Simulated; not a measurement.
**A series of single points on Ge**

System: Ge (Cmcm, 2 atoms in the cell).
Method: DFT r2SCAN, scalar-relativistic, plane waves, PAW, no spin polarisation.

The 8 runs differ only in the geometry, by a strain of the cell at fixed fractional positions. Against run 5, the strain is εxx = η and εyy = η. The structure derives from a Materials Project entry.

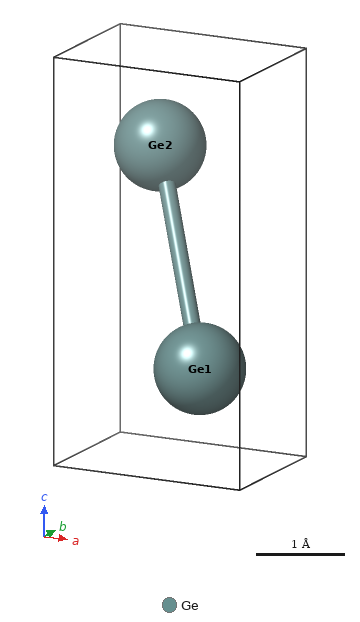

Figure 1. The structure of run 5 (ball-and-stick view of the cell of the calculation, seen slightly off an axis; atoms are numbered from 1 in the order of the input).

### Input of run 5
```yaml
crystal:
  lattice:
    - [1.5029334543, -2.6206365061, 0.0]
    - [1.5029334543, 2.6206365061, 0.0]
    - [0.0, 0.0, 4.72759579]
  atoms:
    - { symbol: Ge, position: [0.66655337, 0.33344663, 0.25] }
    - { symbol: Ge, position: [0.33344663, 0.66655337, 0.75] }
basis:
  ecutwfc: 500
kpoints:
  mp_grid: { grid: [18, 18, 10] }
hamiltonian:
  xc: r2scan
scf:
  occupations: { method: gaussian, width: 0.15 }
output:
  forces: true
  stress: true
  eigenvalues: true
```

Command:
```bash
dft run input.yaml --threads 1 --pin off --max-ram 2560MiB --backend cpu --events-out ev --progress --plain --runs-dir out
```

Lattice vectors (Å) and fractional positions of run 5:
```
   1.502933   -2.620637    0.000000
   1.502933    2.620637    0.000000
   0.000000    0.000000    4.727596
Ge  0.666553  0.333447  0.250000
Ge  0.333447  0.666553  0.750000
```

Run 6 differs from it as follows:
```diff
-    - [1.5029334543, -2.6206365061, 0.0]
-    - [1.5029334543, 2.6206365061, 0.0]
+    - [1.5103737189, -2.6336099541, 0.0]
+    - [1.5103737189, 2.6336099541, 0.0]
```

### Results, with one run withheld

```tsv
run	strain parameter η (%)	free energy per atom, from the lowest run given (meV)	pressure (GPa)
1	−2.9703	17.60	5.23
2	−2.4752	12.46	4.34
3	−1.4851	4.89	2.68
4	−0.4950	0.78	1.16
5	0.0000	0.00	0.46
6	0.4950	?	?
7	0.7426	0.47	−0.52
8	0.9901	1.06	−0.84
```

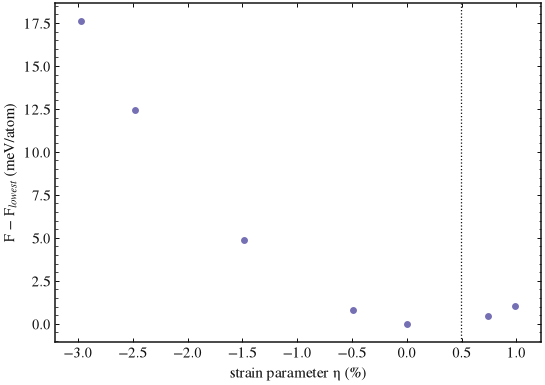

Figure 2. Free energy per atom of the runs given; the dotted line marks run 6.

What should run 6 give?

A cubic polynomial in the coordinate, fitted to the 7 runs given, misses them by at most 0.02 meV per atom. With x = η + 0.8133, it reads F = 1.7151 − 3.5252 x + 1.7636 x² − 0.0067189 x³ (meV per atom). At run 6 it gives 0.11 meV per atom, and the run itself gives 0.09. The fit has its minimum at η = 0.1919 %.

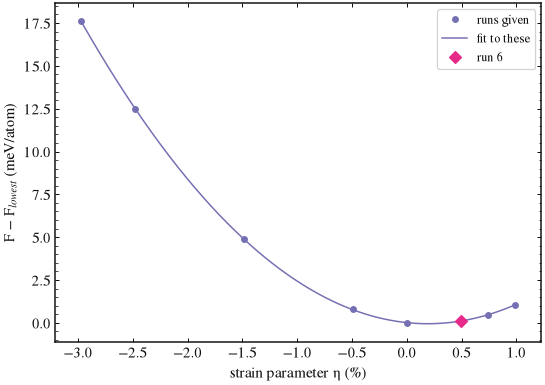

Figure 3. The fit and the withheld run.

### Output, shortened to warnings, some set-up lines, iterations and results (run 6)
```
Basis set: ecut = 500 eV, 965 PW (Γ), exchange–correlation on 96×96×144 points (64 copies of the dense FFT grid, shifted against one another)
Symmetry: 8 space group operations
k-points: 546 of 3240
Initial density: superposition of atomic densities (neutral atoms: chi_scale 0, normalization atom), corrected by the library's trained network
[...]
SCF iter   1: F=—  HF=-8604.638458 eV  |F-HF|=—  |Δ(HF+E_count)|=         —  Δρ=7.14e-3  dr2=6.00e-3  dr2_τ=5.81e-4  ethr=1.77e-3  ⟨swp⟩=4.9  Hψ=39744  notcnv=0
SCF iter   2: F=—  HF=-8604.651576 eV  |F-HF|=—  |Δ(HF+E_count)|=   1.31e-2  Δρ=2.56e-3  dr2=1.10e-3  dr2_τ=1.98e-5  ethr=2.14e-5  ⟨swp⟩=2.0  Hψ=22220  notcnv=0  defer=41
SCF iter   3: F=—  HF=-8604.652843 eV  |F-HF|=—  |Δ(HF+E_count)|=   1.27e-3  Δρ=1.40e-3  dr2=3.33e-4  dr2_τ=4.72e-6  ethr=3.92e-6  ⟨swp⟩=2.0  Hψ=11798  notcnv=0  defer=41
SCF iter   4: F=—  HF=-8604.653409 eV  |F-HF|=—  |Δ(HF+E_count)|=   5.66e-4  Δρ=7.29e-5  dr2=1.66e-6  dr2_τ=1.50e-8  ethr=1.19e-6  ⟨swp⟩=2.0  Hψ=11911  notcnv=0  defer=41
SCF iter   5: F=—  HF=-8604.653414 eV  |F-HF|=—  |Δ(HF+E_count)|=   4.28e-6  Δρ=1.03e-5  dr2=3.18e-8  dr2_τ=2.98e-10  ethr=5.92e-9  ⟨swp⟩=2.0  Hψ=11934  notcnv=0  defer=41
SCF iter   6: F=-8604.653414 eV  HF=-8604.653414 eV  |F-HF|=8.15e-10  |Δ(HF+E_count)|=   1.03e-7  Δρ=8.84e-7  dr2=2.03e-10  dr2_τ=5.92e-12  ethr=1.13e-10  ⟨swp⟩=2.7  Hψ=33620 …
SCF 1 converged in 6 iterations: F = -8604.653414 eV  dr2 = 2.03e-10
SCF converged after 6 iterations
Free energy (F): -8604.653414 eV
Harris-Foulkes:  -8604.653414 eV  (|F-HF|=8.15e-10)
Internal energy: -8604.643931 eV  (E = F + TS)
E sigma→0 (E₀):  -8604.648672 eV
Entropy (-TS):   -0.009483 eV (-4.741 meV/atom)
Fermi energy:    11.074380 eV
--- Per-component energies (eV) ---
  E_band       = -243.628548
  E_kinetic    = 219.480090
  E_local      = -4252.717694  (includes V_loc(G=0)·N_el)
  E_nonlocal   = 832.574341
  E_hartree    = 1860.640862
  E_xc         = -137.815431
  E_vxc        = -136.075715  (∫ρ·V_xc dr)
  E_paw        = -4060.272665  (= ΣΔE_a)
  E_vpaw       = -636.306569  (= ΣTr[D̂ρ^β])
  E_aug_tail   = 0.000030  (compensation charges beyond the density's cutoff)
  E_vtau       = 8.135703  (kinetic-family band-sum trace: ∫τ·v_τ [+ j·A + Jᵃ·Aᵃ] dr)
  E_ewald      = -3064.361932
  E_core_change = -2.171532  (= ΣΔE_core)
  E_smearing   = -0.009483  (= −TS)
  E_closure    = 0.000000  (closes the sum)
  Σ components = -8604.653414   (vs F -8604.653414, Δ=0.00e0)
--- Forces (eV/Å), atoms counted from 1 ---
  atom   1  Ge    -0.00000000     0.00245394    -0.00000000
  atom   2  Ge     0.00000000    -0.00245394     0.00000000
  max |Σ_I F_I| component: 5.55e-17 eV/Å
--- Stress (GPa, compression-positive) ---
       -0.391463      -0.000000      -0.000000
       -0.000000      -0.524823      -0.000000
       -0.000000      -0.000000       0.311283
  P = ⅓ Tr σ = -0.2017 GPa (-2.017 kbar)
```

Time and hardware: 8 timed runs behind this (r2SCAN single point; inputs of 2 atoms) needed 53 to 65 s of wall time each (median 59 s), on one thread of Intel Xeon at 2.5 GHz (Skylake/Cascade Lake). The hosts were shared, so the times are rough. The program was a development build.
